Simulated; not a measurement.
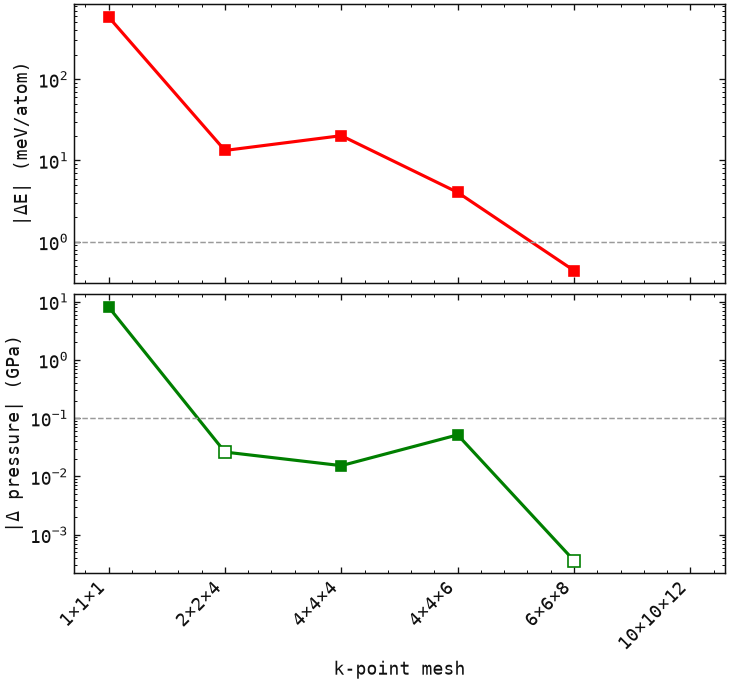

One cell, run at 6 values of the k-point mesh.
System: Al2Ru (P1, 3 atoms in the cell).
Method: DFT PBEsol, scalar-relativistic, plane waves, PAW; cutoff 420 eV, Gaussian smearing of 0.1 eV.
ΔE is the free energy less its value at the densest setting, 10×10×12.
Dashed lines or grey bands mark the tolerance: 1 meV/atom and 0.1 GPa.
On logarithmic panels, open markers lie below the reference value and filled ones above.
The atoms sit off their equilibrium sites.

From which setting is the free energy converged to 1 meV/atom?

Answer. The free energy is within 1 meV/atom of the densest setting's value from 6×6×8 on. It is off by 580 meV/atom at 1×1×1, 20 meV/atom at 4×4×4 and 4.1 meV/atom at 4×4×6 (always above it).

How does the pressure behave (tolerance 0.1 GPa)?

Answer. The pressure is within 0.1 GPa of the densest setting's value from 2×2×4 on. It is off by 8.1 GPa at 1×1×1.

Run times: 6 timed runs behind this (PBEsol single point; inputs of 3 atoms) needed 0.42 to 14 s of wall time each (median 1.4 s), on one thread of Intel Xeon 6975P-C (Granite Rapids). The hosts were shared, so the times are rough. The program was a development build.
